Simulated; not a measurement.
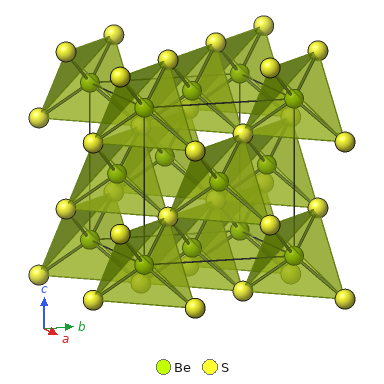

System: BeS, space group F-43m (No. 216). The picture shows the conventional cell.

Starting cell:
```yaml
crystal:
  lattice:
    - [0.00000, 2.43792, 2.43792]
    - [2.43792, 0.00000, 2.43792]
    - [2.43792, 2.43792, 0.00000]
  atoms:
    - { symbol: Be, position: [0.00000, 0.00000, 0.00000] }
    - { symbol: S, position: [0.25000, 0.25000, 0.25000] }
```

One of the inputs:
```
crystal:
  lattice:
    - [0.0, 2.4132917974, 2.4132917974]
    - [2.4132917974, 0.0, 2.4132917974]
    - [2.4132917974, 2.4132917974, 0.0]
  atoms:
    - { symbol: Be, position: [0.0, 0.0, 0.0] }
    - { symbol: S, position: [0.25, 0.25, 0.25] }
basis:
  ecutwfc: 420
kpoints:
  mp_grid: { grid: [8, 8, 8] }
hamiltonian:
  xc: pbe
scf:
  occupations: { method: gaussian, width: 0.02 }
output:
  forces: true
  stress: true
  eigenvalues: true
  write_density: true
  write_potential: true
  elf: true
  volumetric_format: npy
```

Run as:
```bash
dft run input.yaml --threads 1 --pin off --max-ram 2560MiB --backend cpu --events-out ev --progress --plain --runs-dir out
```

How it was computed, with an electronic-structure code: third-order Birch-Murnaghan fit to density functional energies at scaled volumes of the given relaxed cell, shape and atoms relaxed at each volume (as far as symmetry leaves them free); energies count from the fitted minimum; plane waves with PAW datasets, Γ-centred k mesh. Level: PBE, no spin polarisation.

- wave cutoff: 420 eV
- k mesh: 8×8×8
- occupations: Gaussian
- smearing width: 0.02 eV

Predict the energy above the minimum, pressure and gap on the k mesh against volume. The volume takes the values 12.751, 13.186, 13.620, 14.055, 14.490, 14.924, 15.359, 15.939 Å³/atom.

A third-order Birch–Murnaghan fit gives V0 = 14.49 Å³/atom, B0 = 92.9 GPa and B′ = 3.8. The energy above the minimum is 74.3 meV/atom at volume 12.751 Å³/atom and 35.9 meV/atom at 15.939 Å³/atom; the lowest computed point is at volume 14.490 Å³/atom (0.0 meV/atom), in a single well. The pressure falls from 15.14 GPa at volume 12.751 Å³/atom to −7.38 GPa at 15.939 Å³/atom, and changes sign near 14.49 Å³/atom. The gap on the k mesh stays open and runs from 2.828 eV at volume 12.751 Å³/atom to 3.330 eV at 15.939 Å³/atom.

| volume (Å³/atom) | energy above the minimum (meV/atom) | pressure (GPa) | gap on the k mesh (eV) |
| --- | --- | --- | --- |
| 12.751 | 74.3 | 15.14 | 2.828 |
| 13.186 | 39.7 | 10.50 | 2.919 |
| 13.620 | 16.8 | 6.49 | 3.002 |
| 14.055 | 4.0 | 3.02 | 3.077 |
| 14.490 | 0.0 | 0.02 | 3.145 |
| 14.924 | 3.6 | −2.58 | 3.207 |
| 15.359 | 13.7 | −4.83 | 3.263 |
| 15.939 | 35.9 | −7.38 | 3.330 |

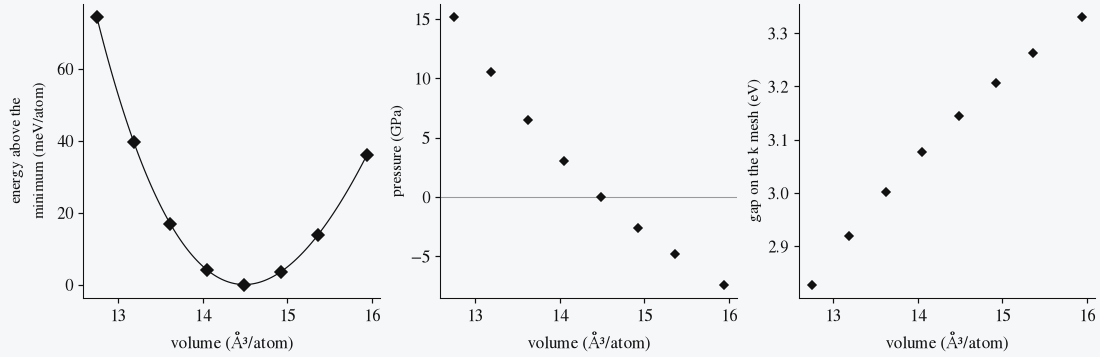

Timing: 7 of the runs behind this (PBE single point; inputs of 2 atoms) took 0.44 to 0.63 s of wall time each (median 0.47 s), on one thread of AMD EPYC 9R45 (Zen 5). The hosts were shared, so the times are rough. The program was a development build.
